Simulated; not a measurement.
System: B$_{4}$CN$_{4}$O (slab).

```
CELL_PARAMETERS angstrom
2.50644 0.00000 0.00000
-1.25322 2.17064 0.00000
0.00000 0.00000 30.07527
ATOMIC_POSITIONS crystal
B 0.66667 0.33333 0.28262
N 0.33333 0.66667 0.28262
B 0.33333 0.66667 0.39263
N 0.66667 0.33333 0.39263
B 0.66667 0.33333 0.50288
N 0.33333 0.66667 0.50287
B 0.33333 0.66667 0.61303
N 0.66667 0.33333 0.61298
C 0.33333 0.66667 0.72020
O 0.33333 0.66667 0.75789
```

The SCF solution may not be the lowest one.

Computed with DFT PBE+D3(BJ), scalar-relativistic, plane waves, PAW.

What will maps of the valence pseudo-density and electron localisation function show?

C–O (1.13 Å): the density is about 4.1 e/Å³ at the midpoint; the ELF peaks at about 0.85 between the atoms (inside overlapping PAW spheres, so only a guide): a multiple bond.
B–N (1.45 Å): ρ at the midpoint is about 1.8 e/Å³; the ELF peaks at about 0.95 between the atoms: a polar covalent bond.

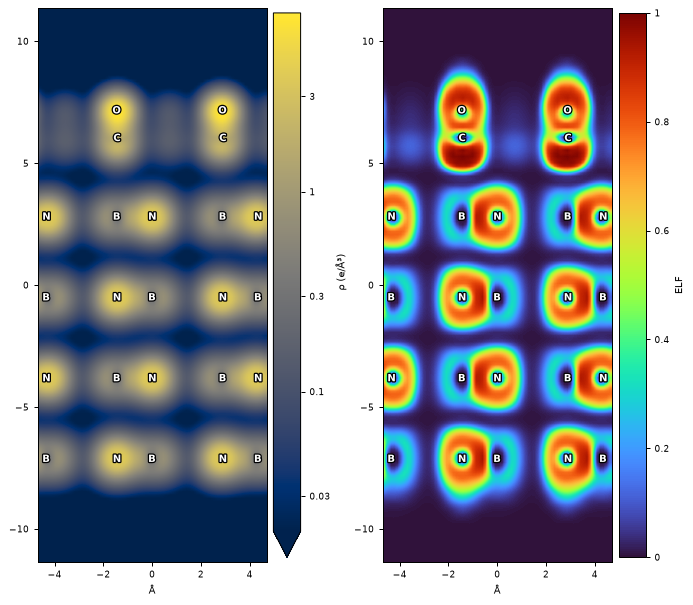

Computed valence pseudo-density and electron localisation function on the (110) plane of the calculation cell, a cut from vacuum to vacuum, in this order. 

In a PAW calculation such maps are meaningful between the atoms, not at the nuclei.

Time and hardware: the PBE+D3(BJ) relaxation behind this (10 atoms in its input) took 95 s of wall time on 2 threads of Arm Neoverse V2, with a peak memory of 0.43 GiB. Launch command: `dft run input.yaml --threads 2 --pin off --max-ram 5120MiB --backend cpu --events-out ev --progress --plain --runs-dir out`. The host was shared with other jobs. The program was a development build.
